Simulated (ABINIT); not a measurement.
**Run report: MnS, geometry relaxation (part 1 of 3)**

MnS (2 atoms in the cell), computed with Kohn-Sham DFT of a periodic cell, PBEsol, JTH PAW PBE v2.0, spin-polarised (ABINIT 10.8.3).

The structure derives from a Materials Project entry.

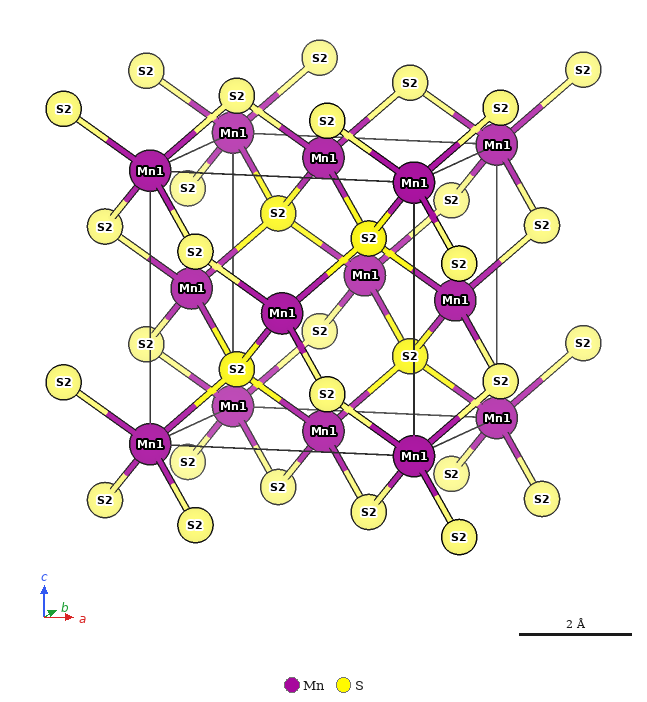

The structure as given in the input (ball-and-stick view of the cell 4 times as large as that of the calculation, set on its symmetry axes, seen slightly off an axis; neighbours outside the cell are drawn fainter; atoms are numbered from 1 in the order of the input). An atom can appear more than once, as a periodic image. Near neighbours in the periodic cell (some may lie outside the picture): Mn has 4 S at 2.14 Å; S has 4 Mn at 2.14 Å.

## The input
```
# Pseudopotentials
pp_dirpath "./"
pseudos "Mn.GGA_PBE-JTH.xml, S.GGA_PBE-JTH.xml"

# Structure
acell 3*1.0 Angstrom
rprim
     0.0000000000     2.4734634191     2.4734634191
     2.4734634191     0.0000000000     2.4734634191
     2.4734634191     2.4734634191     0.0000000000
ntypat 2
znucl 25 16
natom 2
typat 1 2
chkprim 0
chksymtnons 0
tolsym 1.0e-6
xred
            0.0            0.0            0.0
            3/4            3/4            3/4

# Plane-wave basis
ecut 26.0
pawecutdg 48.0
pawxcdev 0
pawovlp -1
ecutsm 0.5

# k points
kptopt 1
ngkpt 7 7 7
nshiftk 1
shiftk 0.0 0.0 0.0

# Exchange and correlation
ixc -116133

# Bands and occupations
nband 16
occopt 3
tsmear 0.00183747

# Spin
nsppol 2
spinat
     0.0000000000     0.0000000000     4.0000000000
     0.0000000000     0.0000000000     0.0000000000

# SCF cycle
nstep 80
tolvrs 1.0e-10

# Output
iomode 3
prteig 0
prtebands 0
prtwf 0
prtden 0

# Relaxation
ionmov 2
optcell 2
ntime 50
tolmxf 2.0e-5
dilatmx 1.08
```

Launch command:
```bash
abinit run.abi > log 2>&1
```

## What the program printed
```
.Version 10.8.3 of ABINIT
 Symmetries : space group F-4 3 m (#216); Bravais cF (face-center cubic)
================================================================================
 Values of the parameters that define the memory need of the present run
     intxc =       0    ionmov =       2      iscf =      17    lmnmax =      18
     lnmax =       6     mgfft =      36  mpssoang =       3    mqgrid =    3001
     natom =       2  nloc_mem =       2    nspden =       2   nspinor =       1
    nsppol =       2      nsym =      24    n1xccc =       1    ntypat =       2
    occopt =       3   xclevel =       2
       mpw =        1647          nfft =       46656          nkpt =          20
 PAW method is used; the additional fine FFT grid is defined by:
   mgfftf=        48    nfftf =    110592
================================================================================
================================================================================

--------------------------------------------------------------------------------
------------- Echo of variables that govern the present computation ------------
--------------------------------------------------------------------------------
 -outvars: echo values of preprocessed input variables --------
            acell      1.8897261259E+00  1.8897261259E+00  1.8897261259E+00 Bohr
              amu      5.49380500E+01  3.20660000E+01
          chkprim           0
      chksymtnons           0
          dilatmx      1.08000000E+00
             ecut      2.60000000E+01 Hartree
           ecutsm      5.00000000E-01 Hartree
           ionmov           2
              ixc     -116133
         kptrlatt        7    0    0      0    7    0      0    0    7
          kptrlen      4.62719068E+01
            natom           2
            nband          16
            ngfft          36      36      36
          ngfftdg          48      48      48
             nkpt          20
           nspden           2
           nsppol           2
            nstep          80
             nsym          24
            ntime          50
           ntypat           2
           occopt           3
          optcell           2
        pawecutdg      4.80000000E+01 Hartree
          pawovlp     -1.0000000000E+00
         pawxcdev           0
           prtden           0
        prtebands           0
           prteig           0
            prtwf           0
            rprim      0.0000000000E+00  2.4734634191E+00  2.4734634191E+00
                       2.4734634191E+00  0.0000000000E+00  2.4734634191E+00
                       2.4734634191E+00  2.4734634191E+00  0.0000000000E+00
          spgroup         216
           spinat      0.0000000000E+00  0.0000000000E+00  4.0000000000E+00
                       0.0000000000E+00  0.0000000000E+00  0.0000000000E+00
           tolmxf      2.00000000E-05
           tolsym      1.00000000E-06
           tolvrs      1.00000000E-10
           tsmear      1.83747000E-03 Hartree
            typat      1  2
           useylm           1
           xangst      0.0000000000E+00  0.0000000000E+00  0.0000000000E+00
                       3.7101951286E+00  3.7101951286E+00  3.7101951286E+00
            xcart      0.0000000000E+00  0.0000000000E+00  0.0000000000E+00
                       7.0112526668E+00  7.0112526668E+00  7.0112526668E+00
             xred      0.0000000000E+00  0.0000000000E+00  0.0000000000E+00
                       7.5000000000E-01  7.5000000000E-01  7.5000000000E-01
            znucl       25.00000   16.00000

================================================================================

 chkinp: Checking input parameters for consistency.

================================================================================
== DATASET  1 ==================================================================

--- !DatasetInfo
iteration_state: {dtset: 1, }
dimensions: {natom: 2, nkpt: 20, mband: 16, nsppol: 2, nspinor: 1, nspden: 2, mpw: 1647, }
cutoff_energies: {ecut:  26.0, pawecutdg:  48.0, }
electrons: {nelect:   2.10000000E+01, charge:   0.00000000E+00, occopt:   3.00000000E+00, tsmear:   1.83747000E-03, }
meta: {optdriver: 0, ionmov: 2, optcell: 2, iscf: 17, paral_kgb: 0, }
...

 Real(R)+Recip(G) space primitive vectors, cartesian coordinates (Bohr,Bohr^-1):
 R(1)=  0.0000000  4.6741684  4.6741684  G(1)= -0.1069709  0.1069709  0.1069709
 R(2)=  4.6741684  0.0000000  4.6741684  G(2)=  0.1069709 -0.1069709  0.1069709
 R(3)=  4.6741684  4.6741684  0.0000000  G(3)=  0.1069709  0.1069709 -0.1069709
 Unit cell volume ucvol=  2.0424107E+02 bohr^3
 Angles (23,13,12)=  6.00000000E+01  6.00000000E+01  6.00000000E+01 degrees

 Coarse grid specifications (used for wave-functions):

 getcut: wavevector=  0.0000  0.0000  0.0000  ngfft=  36  36  36
         ecut(hartree)=     30.326   => boxcut(ratio)=   2.19689

 Fine grid specifications (used for densities):

 getcut: wavevector=  0.0000  0.0000  0.0000  ngfft=  48  48  48
         ecut(hartree)=     55.987   => boxcut(ratio)=   2.15582

--- Pseudopotential description ------------------------------------------------
- pspini: atom type   1  psp file is ./Mn.GGA_PBE-JTH.xml
 Pseudopotential format is: paw10
 basis_size (lnmax)=  6 (lmn_size= 18), orbitals=   0   0   1   1   2   2
 Spheres core radius: rc_sph= 2.11191681
 Shapefunction is SIN type: shapef(r)=[sin(pi*r/rshp)/(pi*r/rshp)]**2
 Radius for shape functions =  1.80270168
 Compensation charge density is not taken into account in XC energy/potential

- pspini: atom type   2  psp file is ./S.GGA_PBE-JTH.xml
 Pseudopotential format is: paw10
 basis_size (lnmax)=  4 (lmn_size=  8), orbitals=   0   0   1   1
 Spheres core radius: rc_sph= 1.90380259
 Shapefunction is SIN type: shapef(r)=[sin(pi*r/rshp)/(pi*r/rshp)]**2
 Radius for shape functions =  1.40128485
 Compensation charge density is not taken into account in XC energy/potential

   6.94595831E+02                                ecore*ucvol(ha*bohr**3)
--------------------------------------------------------------------------------

================================================================================

=== [ionmov= 2] Broyden-Fletcher-Goldfarb-Shanno method (forces)
================================================================================

--- Iteration: ( 1/50) Internal Cycle: (1/1)
--------------------------------------------------------------------------------

---SELF-CONSISTENT-FIELD CONVERGENCE--------------------------------------------

--- !BeginCycle
iteration_state: {dtset: 1, itime: 1, icycle: 1, }
solver: {iscf: 17, nstep: 80, nline: 4, wfoptalg: 10, }
tolerances: {tolvrs: 1.00E-10, }
...

     iter   Etot(hartree)      deltaE(h)  residm     nres2   difmagsph maxmagsph
 ETOT  1  -112.23469881411    -1.122E+02 6.313E+00 7.389E+02 7.204E-01 7.204E-01
 ETOT  2  -117.64296529747    -5.408E+00 1.475E-01 2.697E+03 7.280E-01 1.593E-01
 ETOT  3  -114.98022279523     2.663E+00 6.878E-01 1.403E+01 1.176E+00 1.169E+00
 ETOT  4  -115.07004463218    -8.982E-02 3.361E-02 3.405E+00 7.613E-02 1.245E+00
 ETOT  5  -115.07476708165    -4.722E-03 1.455E-02 3.296E+00 7.803E-02 1.167E+00
 ETOT  6  -115.07310126173     1.666E-03 2.310E-03 7.922E-01 7.235E-02 1.095E+00
 ETOT  7  -115.07413308393    -1.032E-03 2.584E-03 7.063E-01 1.793E-01 9.153E-01
 ETOT  8  -115.07463430514    -5.012E-04 1.334E-03 7.840E-01 1.717E-01 7.436E-01
 ETOT  9  -115.07529004830    -6.557E-04 9.520E-04 6.268E-01 2.213E-01 5.222E-01
 ETOT 10  -115.07536044029    -7.039E-05 2.526E-03 2.399E+00 1.180E+00 6.574E-01
 ETOT 11  -115.07499021274     3.702E-04 1.256E-03 1.342E+00 1.361E-02 6.468E-01
 ETOT 12  -115.07494030678     4.991E-05 2.240E-03 4.271E-01 9.287E-02 5.540E-01
 ETOT 13  -115.07573789840    -7.976E-04 9.074E-04 3.835E-02 6.335E-01 7.949E-02
 ETOT 14  -115.07575875128    -2.085E-05 8.897E-04 3.936E-03 9.649E-02 1.700E-02
 ETOT 15  -115.07580208409    -4.333E-05 4.132E-04 9.973E-02 1.208E-01 1.378E-01
 ETOT 16  -115.07578348086     1.860E-05 3.715E-04 2.469E-02 4.788E-02 8.993E-02
 ETOT 17  -115.07578425453    -7.737E-07 1.788E-04 2.622E-03 4.011E-02 4.982E-02
 ETOT 18  -115.07578327798     9.766E-07 1.396E-04 1.585E-03 1.345E-02 3.637E-02
 ETOT 19  -115.07578500805    -1.730E-06 1.363E-04 1.190E-03 8.960E-03 4.533E-02
 ETOT 20  -115.07578799753    -2.989E-06 1.291E-04 1.522E-03 1.786E-02 6.319E-02
 ETOT 21  -115.07578171302     6.285E-06 9.012E-05 6.381E-05 7.055E-02 7.355E-03
 ETOT 22  -115.07578219487    -4.819E-07 1.256E-04 4.280E-05 1.339E-02 6.038E-03
 ETOT 23  -115.07578214248     5.239E-08 5.989E-05 7.346E-06 4.716E-03 1.322E-03
 ETOT 24  -115.07578216920    -2.673E-08 1.181E-04 3.516E-06 3.607E-04 1.682E-03
 ETOT 25  -115.07578216589     3.312E-09 4.035E-05 1.095E-07 1.568E-03 1.146E-04
 ETOT 26  -115.07578216694    -1.053E-09 1.072E-04 6.854E-08 2.228E-04 1.082E-04
 ETOT 27  -115.07578216694     3.013E-12 2.979E-05 7.238E-09 7.098E-05 3.719E-05
 ETOT 28  -115.07578216695    -8.484E-12 9.430E-05 3.543E-10 2.154E-05 1.565E-05
 ETOT 29  -115.07578216695    -2.814E-12 2.619E-05 7.593E-11 6.445E-06 9.204E-06

 At SCF step   29       nres2   =  7.59E-11 < tolvrs=  1.00E-10 =>converged.

 Cartesian components of stress tensor (hartree/bohr^3)
  sigma(1 1)=  8.07519660E-05  sigma(3 2)=  0.00000000E+00
  sigma(2 2)=  8.07519660E-05  sigma(3 1)=  0.00000000E+00
  sigma(3 3)=  8.07519660E-05  sigma(2 1)=  0.00000000E+00

--- !ResultsGS
iteration_state: {dtset: 1, itime: 1, icycle: 1, }
comment   : Summary of ground state results
lattice_vectors:
- [  0.0000000,   4.6741684,   4.6741684, ]
- [  4.6741684,   0.0000000,   4.6741684, ]
- [  4.6741684,   4.6741684,   0.0000000, ]
lattice_lengths: [   6.61027,    6.61027,    6.61027, ]
lattice_angles: [ 60.000,  60.000,  60.000, ] # degrees, (23, 13, 12)
lattice_volume:   2.0424107E+02
convergence: {deltae: -2.814E-12, res2:  7.593E-11, residm:  2.619E-05, diffor: null, }
etotal    :  -1.15075782E+02
entropy   :   0.00000000E+00
fermie    :   2.84799998E-01
cartesian_stress_tensor: # hartree/bohr^3
- [  8.07519660E-05,   0.00000000E+00,   0.00000000E+00, ]
- [  0.00000000E+00,   8.07519660E-05,   0.00000000E+00, ]
- [  0.00000000E+00,   0.00000000E+00,   8.07519660E-05, ]
pressure_GPa:  -2.3758E+00
xred      :
- [  0.0000E+00,   0.0000E+00,   0.0000E+00, Mn]
- [  7.5000E-01,   7.5000E-01,   7.5000E-01,  S]
cartesian_forces: # hartree/bohr
- [ -1.12513547E-31,  -5.26336494E-49,   1.12513547E-31, ]
- [  1.12513547E-31,   5.26336494E-49,  -1.12513547E-31, ]
force_length_stats: {min:   1.59118184E-31, max:   1.59118184E-31, mean:   1.59118184E-31, }
...

 Integrated electronic and magnetization densities in atomic spheres:
 ------------------------------------------------------------------------------------------------------------
 Radius=ratsph(iatom), smearing ratsm=  0.0000. Diff(up-dn)=approximate z local magnetic moment.
    Atom    Radius    up_density   dn_density  Total(up+dn)  Diff(up-dn)
    1 Mn   2.11192     6.742884     6.742874     13.485758     0.000009
    2  S   1.90380     1.854162     1.854162      3.708325     0.000000
 ------------------------------------------------------------------------------------------------------------
  Sum:                 8.597046     8.597037     17.194083     0.000010
 Total magnetization (from the atomic spheres):                0.000010
 Total magnetization (exact up - dn):                          0.000010

---OUTPUT-----------------------------------------------------------------------

 Cartesian coordinates (xcart) [bohr]
  0.00000000000000E+00  0.00000000000000E+00  0.00000000000000E+00
  7.01125266682569E+00  7.01125266682569E+00  7.01125266682569E+00
 Reduced coordinates (xred)
  0.00000000000000E+00  0.00000000000000E+00  0.00000000000000E+00
  7.50000000000000E-01  7.50000000000000E-01  7.50000000000000E-01
 Cartesian forces (fcart) [Ha/bohr]; max,rms= 1.12514E-31 9.18669E-32 (free atoms)
 -1.12513546823604E-31 -5.26336494200728E-49  1.12513546823604E-31
  1.12513546823604E-31  5.26336494200728E-49 -1.12513546823604E-31
 Gradient of E wrt nuclear positions in reduced coordinates (gred)
 -5.25907270147341E-31 -9.24529475342550E-48  5.25907270147341E-31
  5.25907270147341E-31  9.24529475342550E-48 -5.25907270147341E-31
 Scale of Primitive Cell (acell) [bohr]
  1.88972612590778E+00  1.88972612590778E+00  1.88972612590778E+00
 Real space primitive translations (rprimd) [bohr]
  0.00000000000000E+00  4.67416844455046E+00  4.67416844455046E+00
  4.67416844455046E+00  0.00000000000000E+00  4.67416844455046E+00
  4.67416844455046E+00  4.67416844455046E+00  0.00000000000000E+00
 Unitary Cell Volume (ucvol) [Bohr^3]=  2.04241068160558E+02
 Angles (23,13,12)= [degrees]
  6.00000000000000E+01  6.00000000000000E+01  6.00000000000000E+01
 Lengths [Bohr]
  6.61027240709961E+00  6.61027240709961E+00  6.61027240709961E+00
 Stress tensor in cartesian coordinates (strten) [Ha/bohr^3]
  8.07519660492965E-05  0.00000000000000E+00  0.00000000000000E+00
  0.00000000000000E+00  8.07519660492965E-05  0.00000000000000E+00
  0.00000000000000E+00  0.00000000000000E+00  8.07519660492965E-05
 Total energy (etotal) [Ha]= -1.15075782166953E+02

--- Iteration: ( 2/50) Internal Cycle: (1/1)
--------------------------------------------------------------------------------

---SELF-CONSISTENT-FIELD CONVERGENCE--------------------------------------------

--- !BeginCycle
iteration_state: {dtset: 1, itime: 2, icycle: 1, }
solver: {iscf: 17, nstep: 80, nline: 4, wfoptalg: 10, }
tolerances: {tolvrs: 1.00E-10, }
...

     iter   Etot(hartree)      deltaE(h)  residm     nres2   difmagsph maxmagsph
 ETOT  1  -115.07957725000    -1.151E+02 3.042E-01 4.888E+00 7.872E-06 7.872E-06
 ETOT  2  -115.09558238022    -1.601E-02 2.985E-03 2.605E+01 8.952E-07 7.507E-06
 ETOT  3  -115.07531527143     2.027E-02 3.709E-03 8.305E-02 6.581E-05 5.830E-05
 ETOT  4  -115.07591723437    -6.020E-04 1.206E-04 2.889E-02 1.887E-05 3.943E-05
 ETOT  5  -115.07588934063     2.789E-05 5.593E-05 1.195E-02 1.164E-05 5.106E-05
 ETOT  6  -115.07587550988     1.383E-05 2.623E-05 2.239E-04 2.026E-05 7.132E-05
 ETOT  7  -115.07587566224    -1.524E-07 3.701E-05 5.222E-05 8.846E-06 8.017E-05
 ETOT  8  -115.07587564415     1.809E-08 1.666E-05 4.112E-07 1.393E-05 9.409E-05
 ETOT  9  -115.07587564591    -1.753E-09 6.360E-05 1.985E-07 1.273E-05 1.068E-04
 ETOT 10  -115.07587564579     1.181E-10 1.531E-05 2.450E-08 1.892E-05 1.257E-04
 ETOT 11  -115.07587564577     1.543E-11 1.256E-04 9.026E-09 1.130E-05 1.370E-04
 ETOT 12  -115.07587564576     1.207E-11 2.091E-05 1.240E-08 5.245E-05 8.459E-05
 ETOT 13  -115.07587564574     1.891E-11 1.522E-04 6.176E-10 7.331E-05 1.129E-05
 ETOT 14  -115.07587564574     1.705E-13 2.433E-05 4.803E-11 8.996E-06 2.290E-06

 At SCF step   14       nres2   =  4.80E-11 < tolvrs=  1.00E-10 =>converged.

 Cartesian components of stress tensor (hartree/bohr^3)
  sigma(1 1)=  4.52299277E-05  sigma(3 2)=  0.00000000E+00
  sigma(2 2)=  4.52299277E-05  sigma(3 1)=  0.00000000E+00
  sigma(3 3)=  4.52299277E-05  sigma(2 1)=  0.00000000E+00

--- !ResultsGS
iteration_state: {dtset: 1, itime: 2, icycle: 1, }
comment   : Summary of ground state results
lattice_vectors:
- [  0.0000000,   4.6628450,   4.6628450, ]
- [  4.6628450,   0.0000000,   4.6628450, ]
- [  4.6628450,   4.6628450,   0.0000000, ]
lattice_lengths: [   6.59426,    6.59426,    6.59426, ]
lattice_angles: [ 60.000,  60.000,  60.000, ] # degrees, (23, 13, 12)
lattice_volume:   2.0276030E+02
convergence: {deltae:  1.705E-13, res2:  4.803E-11, residm:  2.433E-05, diffor: null, }
etotal    :  -1.15075876E+02
entropy   :   0.00000000E+00
fermie    :   2.87980880E-01
cartesian_stress_tensor: # hartree/bohr^3
- [  4.52299277E-05,   0.00000000E+00,   0.00000000E+00, ]
- [  0.00000000E+00,   4.52299277E-05,   0.00000000E+00, ]
- [  0.00000000E+00,   0.00000000E+00,   4.52299277E-05, ]
pressure_GPa:  -1.3307E+00
xred      :
- [  2.4071E-32,   5.7825E-49,  -2.4071E-32, Mn]
- [  7.5000E-01,   7.5000E-01,   7.5000E-01,  S]
cartesian_forces: # hartree/bohr
- [  2.25573559E-31,   2.25573559E-31,  -6.76720677E-31, ]
- [ -2.25573559E-31,  -2.25573559E-31,   6.76720677E-31, ]
force_length_stats: {min:   7.48142857E-31, max:   7.48142857E-31, mean:   7.48142857E-31, }
...
```

Run time: the PBEsol cell relaxation behind this (2 atoms in its input) took 4.8 min of wall time on one thread of Arm Neoverse V1. The host was shared with other jobs.
